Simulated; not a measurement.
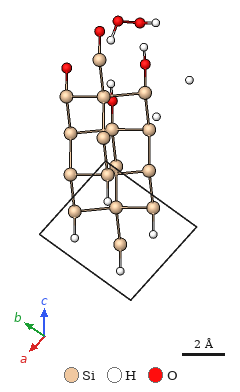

Starting structure of a slab of composition Si$_{8}$H$_{5}$O$_{3}$ (cut from the Fd-3m phase). A ball-and-stick model of the cell of the calculation, outlined in the plane, without the vacuum (origin shifted), seen from a free direction.

Case: 1 H2O2 a cell, tilted, over a top H site. The slab is the (1 1 1) face of Si with H2O2 on it. 8 atoms are held fixed.

Computed with DFT PBE+D3(BJ), scalar-relativistic, plane waves, PAW.

The input:
```yaml
crystal:
  lattice:
    - [7.6671877233, 0.0, 0.0]
    - [-3.8335938617, 6.639979344, 0.0]
    - [0.0, 0.0, 26.8000384587]
  atoms:
    - { symbol: Si, position: [0.6666666667, 0.3333333333, 0.3522383005] }
    - { symbol: Si, position: [0.6666666667, 0.8333333333, 0.3522383005] }
    - { symbol: Si, position: [0.1666666667, 0.3333333333, 0.3522383005] }
    - { symbol: Si, position: [0.1666666667, 0.8333333333, 0.3522383005] }
    - { symbol: Si, position: [0.5, 0.5, 0.3814371045] }
    - { symbol: Si, position: [0.5, 0.0, 0.3814371045] }
    - { symbol: Si, position: [0.0, 0.5, 0.3814371045] }
    - { symbol: Si, position: [0.0, 0.0, 0.3814371045] }
    - { symbol: Si, position: [0.002280381, 0.4966562205, 0.468893172] }
    - { symbol: Si, position: [0.002280381, -0.0033437795, 0.468893172] }
    - { symbol: Si, position: [0.502280381, 0.4966562205, 0.468893172] }
    - { symbol: Si, position: [0.502280381, -0.0033437795, 0.468893172] }
    - { symbol: Si, position: [0.8360589921, 0.6627935596, 0.4979403518] }
    - { symbol: Si, position: [0.8360589921, 0.1627935596, 0.4979403518] }
    - { symbol: Si, position: [0.3360589921, 0.6627935596, 0.4979403518] }
    - { symbol: Si, position: [0.3360589921, 0.1627935596, 0.4979403518] }
    - { symbol: H, position: [0.6667222137, 0.3329905314, 0.2961770343] }
    - { symbol: H, position: [0.6667222137, 0.8329905314, 0.2961770343] }
    - { symbol: H, position: [0.1667222137, 0.3329905314, 0.2961770343] }
    - { symbol: H, position: [0.1667222137, 0.8329905314, 0.2961770343] }
    - { symbol: O, position: [0.8450752003, 0.6535979069, 0.5607598213] }
    - { symbol: O, position: [0.8450752003, 0.1535979069, 0.5607598213] }
    - { symbol: O, position: [0.3450752003, 0.6535979069, 0.5607598213] }
    - { symbol: O, position: [0.3450752003, 0.1535979069, 0.5607598213] }
    - { symbol: H, position: [0.7790902601, 0.7167563526, 0.577858122] }
    - { symbol: H, position: [0.7790902601, 0.2167563526, 0.577858122] }
    - { symbol: H, position: [0.2790902601, 0.7167563526, 0.577858122] }
    - { symbol: H, position: [0.2790902601, 0.2167563526, 0.577858122] }
    - { symbol: O, position: [0.6305971668, 0.5053784593, 0.712678824] }
    - { symbol: O, position: [0.6993288708, 0.6954640947, 0.7008392888] }
    - { symbol: H, position: [0.4890699368, 0.4340933107, 0.7008952589] }
    - { symbol: H, position: [0.7790902601, 0.7167563526, 0.6700221688] }
basis:
  ecutwfc: 420
kpoints:
  mp_grid: { grid: [3, 3, 1] }
hamiltonian:
  xc: pbe
  dispersion: d3bj
scf:
  occupations: { method: gaussian, width: 0.05 }
output:
  forces: true
  eigenvalues: true
  write_density: true
  write_potential: true
  elf: true
  volumetric_format: npy
relax:
  adjacent_minimum: "off"
  f_tol: 0.04
  max_steps: 100
  constraints: [{ sites: [0, 1, 2, 3, 4, 5, 6, 7] }]
efield:
  axis: 3
  dipole_correction: true
  ramp_width: 0.04
```

Command:
```bash
dft run input.yaml --threads 4 --pin off --max-ram 10240MiB --backend cpu --events-out ev --progress --plain --runs-dir out
```

Question: Predict the outcome.

Answer: After 32 accepted moves (33 points after the start) the energy has fallen by 1.073 eV per cell of the calculation. The largest force component left free by the constraints goes from 5.2 to 0.026 eV/Å. The line search rejected the trial step at point 11 of the run, counted from 0. O30 moves most: 3.72 Å at 55° to the normal (−c side). Largest moves by element: O 3.72 Å, H 3.19 Å, Si 0.09 Å. The lattice vectors keep their values. Some distances before and after: O29–O30 1.317 → 1.460 Å, Si7–Si9 2.344 → 2.380 Å, Si6–Si12 2.344 → 2.375 Å, Si8–Si10 2.344 → 2.314 Å. Among the angles between lasting bonds that change: Si11–Si13–O21 111.4° → 105.7°, Si14–O22–H26 114.0° → 119.3°, Si9–Si13–O21 105.3° → 110.1°. The run took 5.9 min on 4 threads of AMD EPYC 9R45 96-Core Processor (Zen 5) (shared host), peak memory 2.7 GiB.

The end point in the same view:

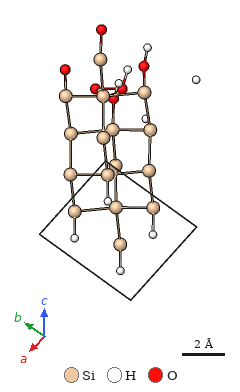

Limits of the set-up: the periodic images lie only 7.7 Å apart, so the values are limited by the cell's size.
